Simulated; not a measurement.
Take the following structure.

```
Pt Se S
1.0
     3.66752    0.00000    0.00000
    -1.83376    3.17617    0.00000
     0.00000    0.00000    4.76036
Pt Se S
1 1 1
Direct
  0.33333 0.66667 0.00935
  0.00000 0.00000 0.73596
  0.66667 0.33333 0.25469
```

> Say what kind of structure these coordinates give.

The compound is PtSeS. It belongs to space group P3m1 (No. 156) and has a primitive hexagonal lattice. Content of the cell: 1 Pt, 1 Se, 1 S (Z = 1). Each Pt has three Se and three S in a distorted octahedral arrangement (2.49 Å to Se, 2.42 Å to S). Se is linked to three Pt in a trigonal pyramidal arrangement at 2.49 Å. The S atoms are each bonded to three Pt in a trigonal pyramidal arrangement at 2.42 Å. The contacts within bonding distance build PtSeS layers parallel to (001).

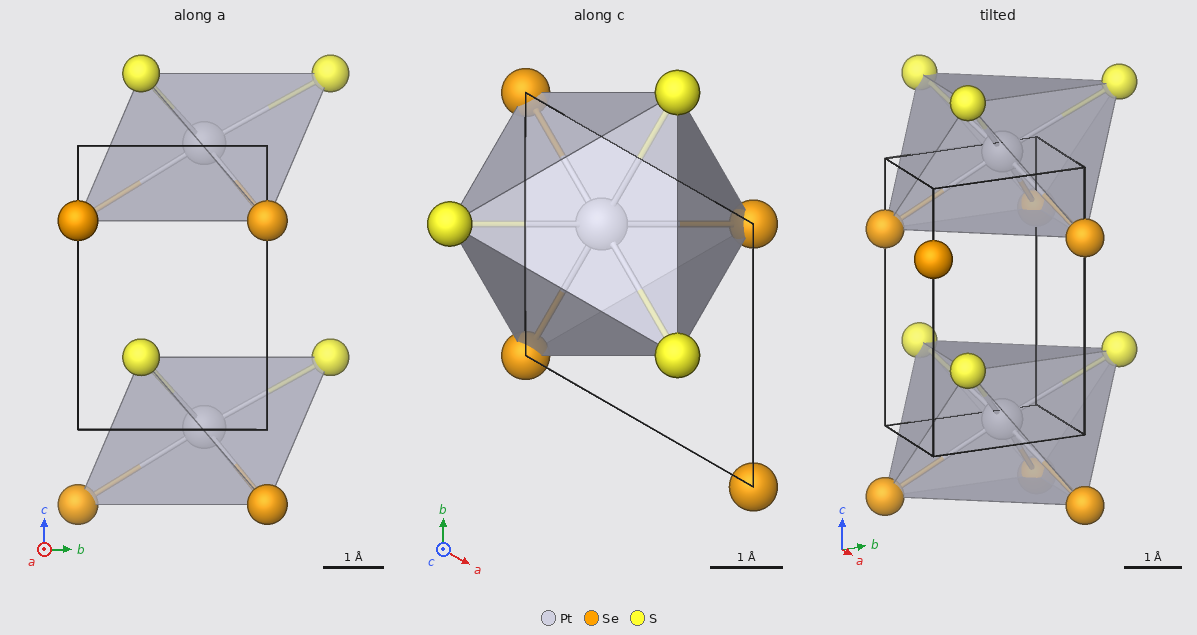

Polyhedral representation of a periodic structure, projected along the a axis, along the c axis and slightly off an axis. The conventional unit cell is drawn as a box. Some atoms of the next cells are drawn as well.

It goes back to a structure listed in the Materials Project. The structure drawn was relaxed with DFT PBEsol, scalar-relativistic, plane waves, PAW.

A run of the PBEsol cell relaxation behind this (3 atoms in its input) needed 23 s (wall time) on 2 threads of Intel Xeon 6975P-C (Granite Rapids), with a peak memory of 0.65 GiB. Launch command: `dft run input.yaml --threads 2 --pin off --max-ram 5120MiB --backend cpu --events-out ev --progress --plain --runs-dir out`. The host was shared, and the program was a development build.
